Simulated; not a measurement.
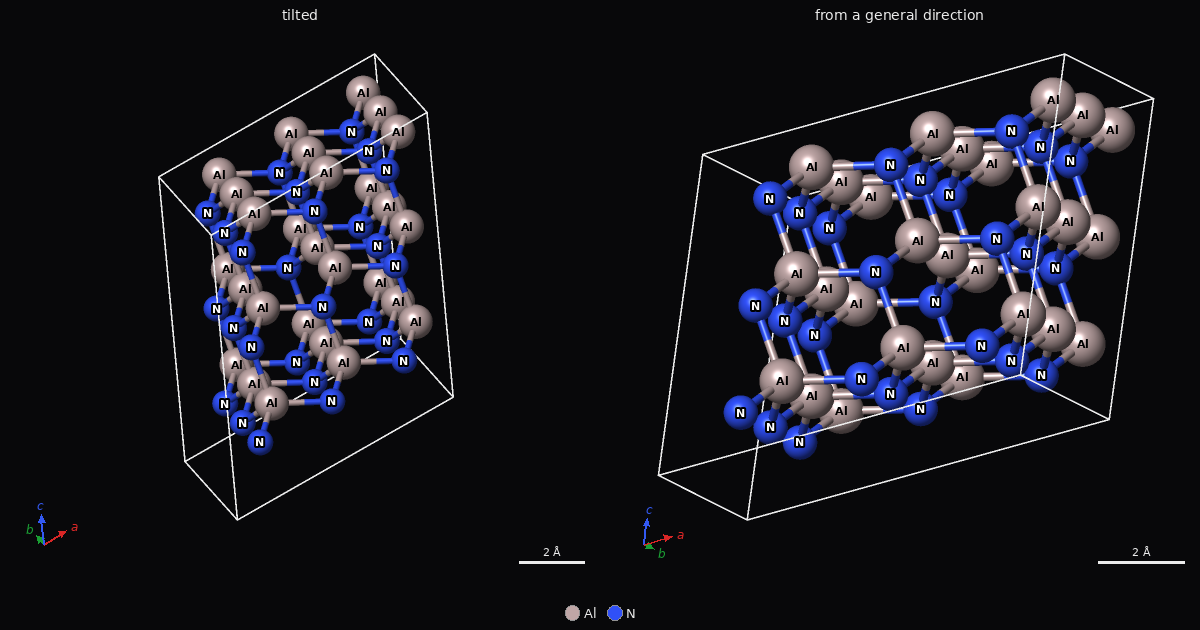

The crystal in a ball-and-stick representation, seen slightly off an axis and from a general direction. The supercell is drawn as a box. The host is AlN, in a cell of 54 sites, and the cell is neutral.

**Spot the defect.**

A nitrogen vacancy. Around the empty site lie four Al at about 1.9 Å.

Results below were computed with DFT PBE, scalar-relativistic, plane waves, PAW; the settings were 420 eV cutoff, a 1×1×1 sampling of the Brillouin zone, Gaussian smearing of 0.01 eV, collinear spins.

**Is a magnetic moment found?**

Yes, 1.0 μB in the cell.

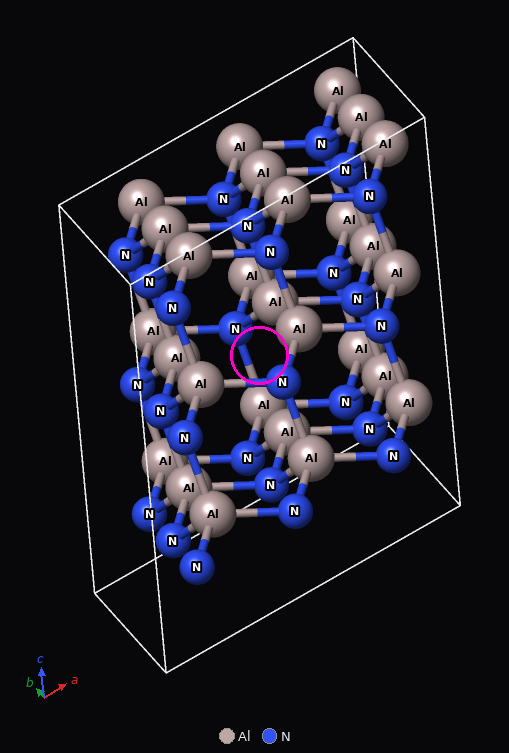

The same cell with a ring at the defect's site.

The atoms were relaxed in the host's cell with DFT PBE, scalar-relativistic, plane waves, PAW.

The PBE relaxation behind this (53 atoms in its input) took 7.1 s of wall time on 4 threads of Intel Xeon at 2.6 GHz (Ice Lake), with a peak memory of 0.93 GiB. The machine was shared, and the program was a development build.
